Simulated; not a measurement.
## A series of single points on AlRh

System: AlRh (Pm-3m, 2 atoms in the cell).
Method: Kohn-Sham DFT of a periodic cell, PBEsol, all-electron LAPW, scalar-relativistic, no spin polarisation.

The 5 runs differ only in the geometry, by a strain of the cell at fixed fractional positions. Against run 3, the strain is εxx = η and εyy = η. The structure derives from a Materials Project entry.

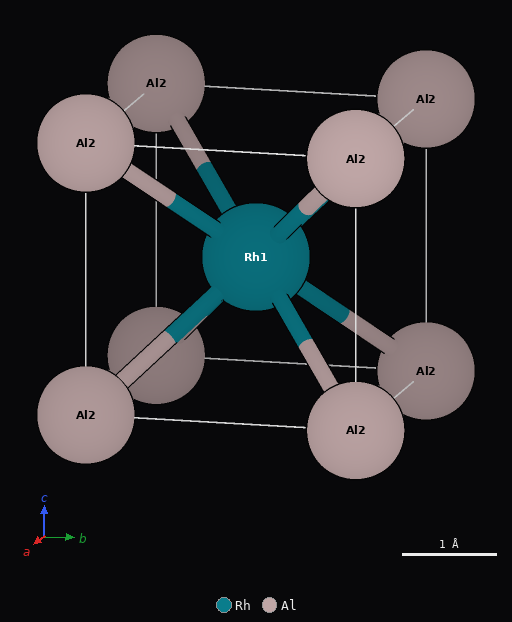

Figure 1. The structure of run 3 (ball-and-stick view of the cell of the calculation, seen slightly off an axis; atoms are numbered from 1 in the order of the input).

**Input of run 3**
```yaml
crystal:
  lattice:
    - [2.97732247, 0.0, 0.0]
    - [0.0, 2.97732247, 0.0]
    - [0.0, 0.0, 2.97732247]
  atoms:
    - { symbol: Rh, position: [0.5, 0.5, 0.5] }
    - { symbol: Al, position: [0.0, 0.0, 0.0] }
kpoints:
  mp_grid: { grid: [9, 9, 9] }
scf:
  occupations: { method: fermi_dirac, width: 0.05 }
hamiltonian:
  xc: pbesol
  pseudopotentials: { kind: all_electron, lapw: { basis_error: 0.001 } }
output:
  forces: true
  stress: true
  eigenvalues: true
```

Command:
```bash
dft run input.yaml --threads 1 --pin off --max-ram 3072MiB --backend cpu --events-out ev --progress --plain --runs-dir out
```

Run 4 differs from it as follows:
```diff
-    - [2.97732247, 0.0, 0.0]
-    - [0.0, 2.97732247, 0.0]
+    - [3.0368689194, 0.0, 0.0]
+    - [0.0, 3.0368689194, 0.0]
```

**Results, with one run withheld**

```tsv
run	strain parameter η (%)	free energy per atom, from the lowest run given (meV)	pressure (GPa)
1	−4.0000	63.63	19.41
2	−2.0000	13.07	8.01
3	0.0000	0.00	−1.21
4	2.0000	?	?
5	4.0000	65.58	−14.54
```

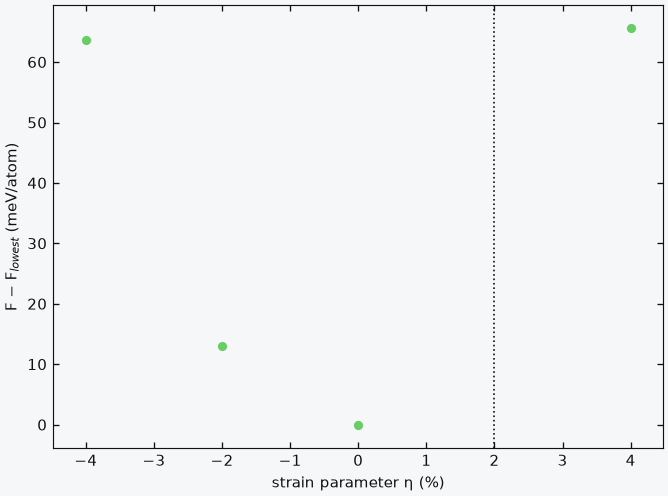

Figure 2. Free energy per atom of the runs given; the dotted line marks run 4.

Fit the runs given and predict run 4.

A quadratic polynomial in the coordinate, fitted to the 4 runs given, misses them by at most 1.51 meV per atom. With x = η + 0.5000, it reads F = −0.27666 − 3.7587 x + 4.0968 x² (meV per atom). At run 4 it gives 15.93 meV per atom, and the run itself gives 19.28. The fit has its minimum at η = −0.0413 %. So low a polynomial doesn't follow these energies more closely.

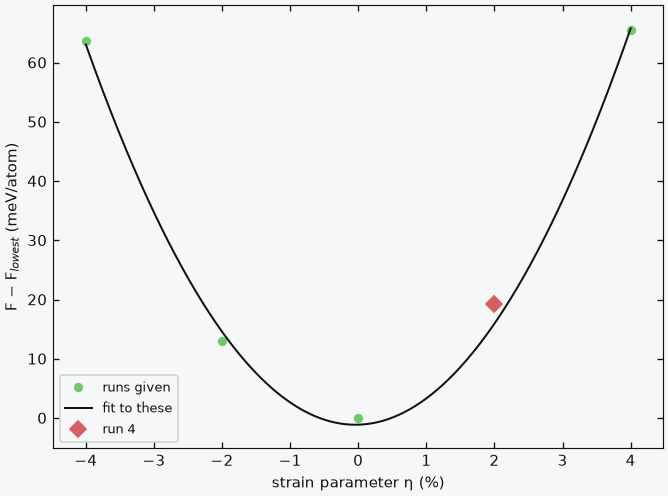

Figure 3. The fit and the withheld run.

**Output, shortened to warnings, some set-up lines, iterations and results (run 4)**
```
Basis set: ecut = 238.0000089417121 eV, 251 PW (Γ), exchange–correlation at level 2
Symmetry: 16 space group operations
k-points: 75 of 729
Initial density: superposition of atomic densities (chi_scale 0.1, normalization cell, long waves kept (reshape's long-wave potential 0.00 eV rms))
[...]
SCF iter   1: F=—  HF=-136720.434651 eV  |F-HF|=—  |Δ(HF+E_count)|=         —  Δρ=2.88e-2  dr2=1.45e-1  ethr=3.79e-4  ⟨swp⟩=2.7  Hψ=11518  notcnv=0
SCF iter   2: F=—  HF=-136720.370981 eV  |F-HF|=—  |Δ(HF+E_count)|=   6.37e-2  Δρ=3.17e-2  dr2=4.63e-1  ethr=3.79e-4  ⟨swp⟩=3.0  Hψ=5733  notcnv=0
SCF iter   3: F=—  HF=-136719.906766 eV  |F-HF|=—  |Δ(HF+E_count)|=   4.64e-1  Δρ=8.97e-3  dr2=1.89e-2  ethr=3.79e-4  ⟨swp⟩=2.2  Hψ=4821  notcnv=0
SCF iter   4: F=—  HF=-136719.891005 eV  |F-HF|=—  |Δ(HF+E_count)|=         —  Δρ=6.43e-4  dr2=8.25e-5  ethr=2.13e-7  ⟨swp⟩=2.5  Hψ=8718  notcnv=0
SCF iter   5: F=—  HF=-136719.890881 eV  |F-HF|=—  |Δ(HF+E_count)|=   1.24e-4  Δρ=2.13e-4  dr2=7.43e-6  ethr=2.13e-7  ⟨swp⟩=2.1  Hψ=4895  notcnv=0
SCF iter   6: F=—  HF=-136719.890882 eV  |F-HF|=—  |Δ(HF+E_count)|=   9.58e-7  Δρ=3.00e-5  dr2=1.38e-7  ethr=1.95e-8  ⟨swp⟩=2.0  Hψ=4890  notcnv=0
SCF iter   7: F=-136719.890882 eV  HF=-136719.890882 eV  |F-HF|=1.66e-8  |Δ(HF+E_count)|=   1.82e-8  Δρ=4.58e-6  dr2=4.54e-9  ethr=3.62e-10  ⟨swp⟩=2.0  Hψ=4893  notcnv=0
SCF 1 converged in 7 iterations: F = -136719.890882 eV  dr2 = 4.54e-9
SCF converged after 7 iterations
Free energy (F): -136719.890882 eV
Harris-Foulkes:  -136719.890882 eV  (|F-HF|=1.66e-8)
Internal energy: -136719.887609 eV  (E = F + TS)
E sigma→0 (E₀):  -136719.889246 eV
Entropy (-TS):   -0.003273 eV (-1.637 meV/atom)
Fermi energy:    18.313829 eV
--- Per-component energies (eV) ---
  E_band       = -3346.950191
  E_kinetic    = 142145.972976
  E_xc         = -4211.337625
  E_electrostatic = -274654.522960  (all electrons and nuclei)
  E_smearing   = -0.003273  (= −TS)
  E_closure    = 0.000000  (closes the sum)
  E_atoms      = -136705.516908  (free atoms, spherical and without spin; not in F)
  Σ components = -136719.890882   (vs F -136719.890882, Δ=0.00e0)
  Basis errors (estimates in eV, not in F): energy 2.8e-4 per atom: plane waves 2.4e-4 (1.2e-4 summed), levels above the bands 1.3e-61, relativity 1.3e-8, radial functions 4.1e-5, core shells 3.9e-8; eigenvalues (radial functions only) 2.2e-6; not estimated: angular momenta, meshes, grids; target …
--- Forces (eV/Å), atoms counted from 1 ---
  atom   1  Rh     0.00000000     0.00000000     0.00000000
  atom   2  Al    -0.00000000    -0.00000000     0.00000000
  max |Σ_I F_I| component: 1.21e-30 eV/Å
--- Stress (GPa, compression-positive) ---
      -10.015209       0.000000       0.000000
        0.000000     -10.015209       0.000000
        0.000000       0.000000      -5.866351
  P = ⅓ Tr σ = -8.6323 GPa (-86.323 kbar)
```

Timing: 5 timed runs behind this (PBEsol single point; inputs of 2 atoms) took 15 to 29 s of wall time each (median 28 s), on one thread of Intel Xeon at 2.5 GHz (Skylake/Cascade Lake). The hosts were shared, and the program was a development build.
